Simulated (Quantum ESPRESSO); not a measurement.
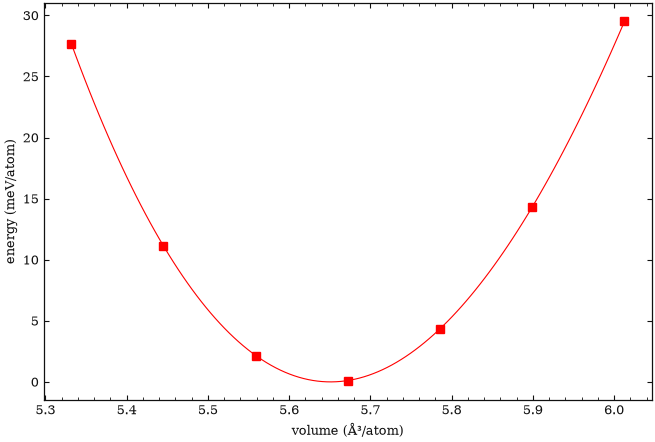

The figure shows the energy against volume.

Method: plane-wave DFT, no spin polarisation; energies at scaled volumes of the given cell, shape and fractions fixed, counted from the fit's minimum, third-order Birch-Murnaghan fit (Quantum ESPRESSO 7.5). Level: PBEsol.

**For which of these solids was it computed?**
A. BaTiO₃, P4mm (No. 99)
B. C, P6_3/mmc (No. 194)
C. ZrSe₂, P-3m1 (No. 164)

B, C: energy from 0.11 meV/atom to 29.51 meV/atom, V0 5.651 Å³/atom, B0 450 GPa. The others give: BaTiO₃, energy from 0.14 meV/atom to 36.19 meV/atom, V0 12.66 Å³/atom, B0 178 GPa; ZrSe₂, energy from 0.18 meV/atom to 32.79 meV/atom, V0 25.4 Å³/atom, B0 81.4 GPa.

For BaTiO₃, limits of the calculation: the atomic fractions, and in a volume scan the shape, are frozen while scaling, which makes layered, chain and framework solids too stiff.

For C, limits of the calculation: the atomic fractions, and in a volume scan the shape, are frozen while scaling, which makes layered, chain and framework solids too stiff.

For ZrSe₂, limits of the calculation: the atomic fractions, and in a volume scan the shape, are frozen while scaling, which makes layered, chain and framework solids too stiff.

Timing: 3 timed runs behind this (PBEsol equation of state; inputs of 3 to 5 atoms) needed 2.9 to 14 min of wall time each, on 1 to 2 threads or MPI ranks of Arm Neoverse V1 or Arm Neoverse V2. Launch command of the longest: `OMP_NUM_THREADS=1 pw.x -in pw.in > pw.out`. The hosts were shared with other jobs.
